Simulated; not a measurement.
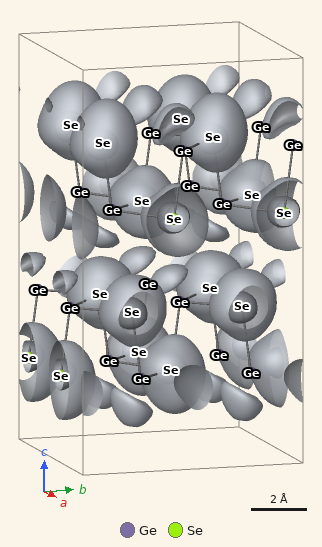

Figure 1: GeSe (slab). Isosurface of the electron localisation function at 0.65 (grey), seen slightly off an axis. Core shells and regions of very low density are left out. Sticks mark near contacts.

PAW files of the earlier set (soft_1).

Theory: DFT PBE+D3(BJ), scalar-relativistic, plane waves, PAW.

**Where are the electrons localised?**

The surface consists of four regions on Se in which the atom's valence shell and bonds are merged and four lobes on Ge, pointing away from the bonds (lone pairs), counted in one cell of 8 atoms. Counts are for one cell; the picture repeats the cell along the surface. Profiles from the grid: Ge–Se (2.54 Å): the ELF is about 0.70 at the midpoint. Ge–Se (2.66 Å): the ELF is about 0.60 at the midpoint.

Run time: a run of the PBE+D3(BJ) single point behind this (8 atoms in its input) took 34 s of wall time on 2 threads of Intel Xeon Platinum 8259CL (Skylake/Cascade Lake), with a peak memory of 0.91 GiB. The host was shared with other jobs. The program was a development build.
